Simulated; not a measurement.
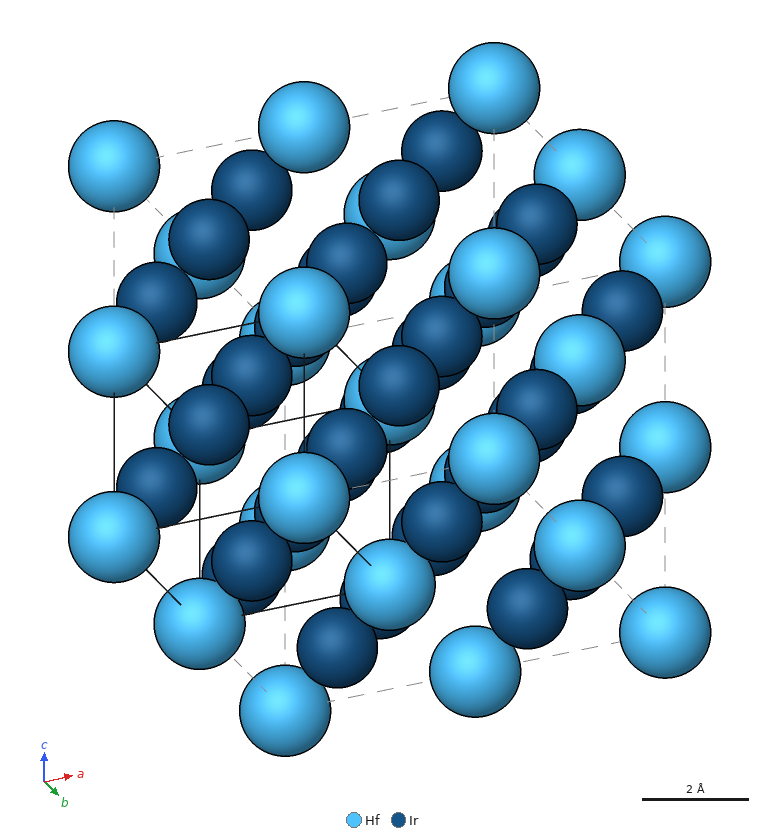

The crystal in a spheres-only representation, seen from a general direction. A block of 2×2×2 cells is shown, with one conventional unit cell in solid outline.

HfIr3, space group Pm-3m (No. 221), a = 3.94 Å, b = 3.94 Å, c = 3.94 Å, α = 90.00°, β = 90.00°, γ = 90.00°.

The calculation: DFT r2SCAN, scalar-relativistic, plane waves, PAW, with a cutoff energy of 500 eV, a 12×12×12 mesh of k-points, Gaussian smearing of 0.1 eV, no spin polarisation.

Question: Classify it as metallic or gapped, with the value.

Answer: A metal: bands cross the Fermi level.

Question: Under what pressure is the structure?

Answer: The computed pressure is 0.0 GPa, close to zero.

Provenance: a structure as deposited in the Crystallography Open Database. Earlier steps of the study may have refined or changed the cell and positions. It went into a calculation with the program.

Cost: a run of the r2SCAN single point behind this (4 atoms in its input) took 1.8 min on one thread of Arm Neoverse V1. The host was shared, and the program was a development build.
